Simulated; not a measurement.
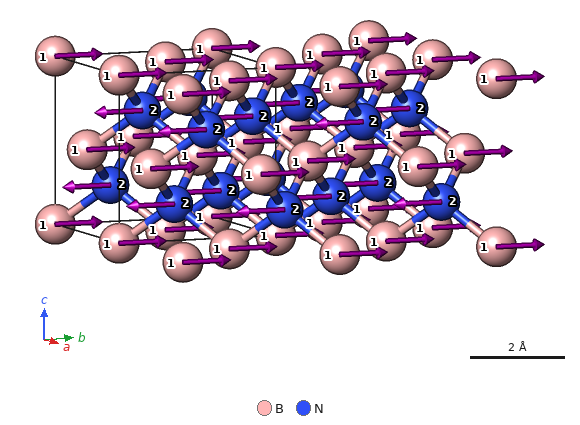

A symmetric starting cell of BN. The purple arrows show how the atoms are displaced, magnified 10 times. A ball-and-stick model of the conventional cell (4 times the calculation's cell), repeated 2 × 2 × 1 with one cell outlined, seen slightly off an axis. Lengths and directions refer to the drawn axes.

Theory: DFT PBEsol, scalar-relativistic, plane waves, PAW. Set-up: plane-wave cutoff 420 eV; k-point mesh 12 × 12 × 12; occupations gaussian; smearing width 0.02 eV; no spin polarisation.

### Describe the change and its computed effect.

Atoms are displaced by 0.11 Å: B1 0.11 Å along +b, N2 0.11 Å along −b. No relaxation follows. The starting cell wasn't computed here and needn't be at equilibrium, so the pressure needn't be due to the change alone. The pressure is 7.7 GPa (not all of it need come from the change, since the unchanged cell can be under pressure at this level too). The principal stresses (compression positive) are 15.4 GPa along [1 0 1], 4.5 GPa along [1 0 −1], 3.4 GPa along b. The largest forces, 4.7 eV/Å, act on B1 and N2; on N2 it points along +b. The forces point straight back along the displacements (cosine −1.00). Some distances before and after: B–N 1.570 → 1.452 to 1.710 Å. The space group (tolerance 0.01 Å) goes from F-43m (No. 216) to Imm2 (No. 44).

The PBEsol single point behind this (2 atoms in its input) took 6 s on one thread (processor not recorded). The command was `dft run input.yaml --threads 1 --pin off --max-ram 1331MiB --backend cpu --events-out ev --progress --plain --runs-dir out`. The program was a development build.
